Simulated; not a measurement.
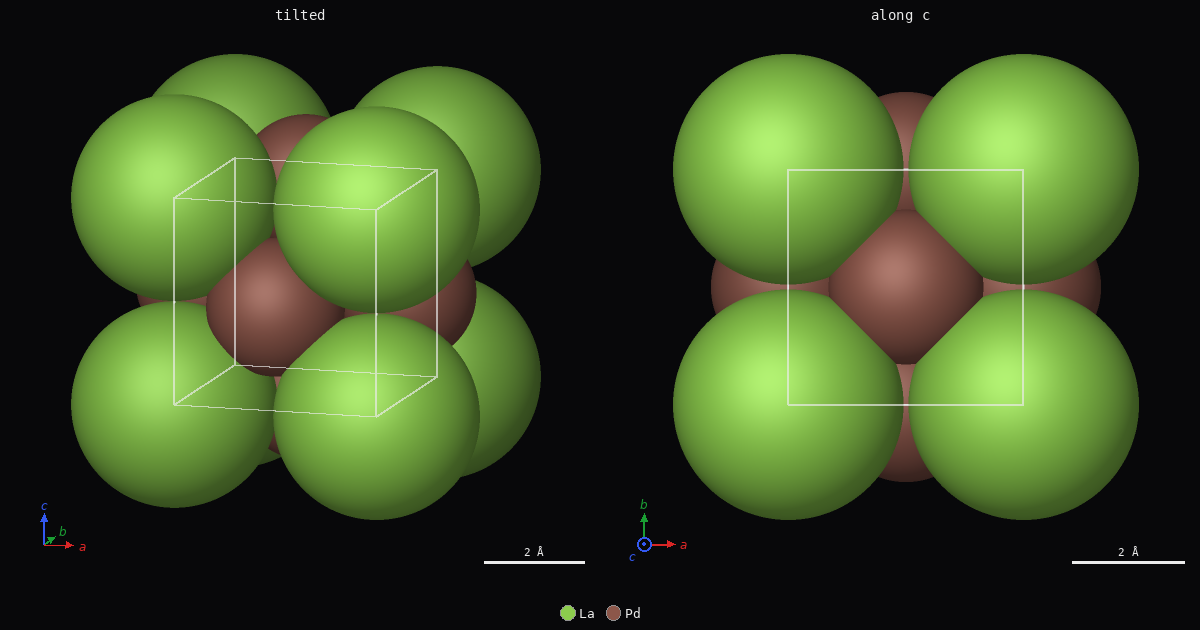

Drawn in the space-filling manner and seen slightly off an axis and along the c axis. The conventional unit cell is drawn as a box. Cell: a = 4.228 Å, b = 4.228 Å, c = 4.228 Å, α = 90.00°, β = 90.00°, γ = 90.00°.

Characterise what is shown.

The stoichiometry is LaPd3. Its lattice is primitive cubic, its space group Pm-3m (No. 221). Type of structure: Cu₃Au (L1₂) type. Counting shared atoms by their share gives 1 La, 3 Pd, or 4 atoms. La is coordinated by twelve Pd in a cuboctahedral arrangement at about 3.0 Å. Each Pd has eight Pd and four La in a cuboctahedral arrangement (about 3.0 Å to Pd, 3.0 Å to La).

Its origin is a structure as deposited in the Crystallography Open Database. Earlier steps of the study may have refined or changed the cell and positions. The program was used for an electronic-structure calculation on it.

The run behind this (4 atoms in its input) took 35 s of wall time on one thread (processor not recorded). Command: `dft run input.yaml --threads 1 --pin off --max-ram 3072MiB --backend cpu --events-out ev --progress --plain --runs-dir out`. The program was a development build.
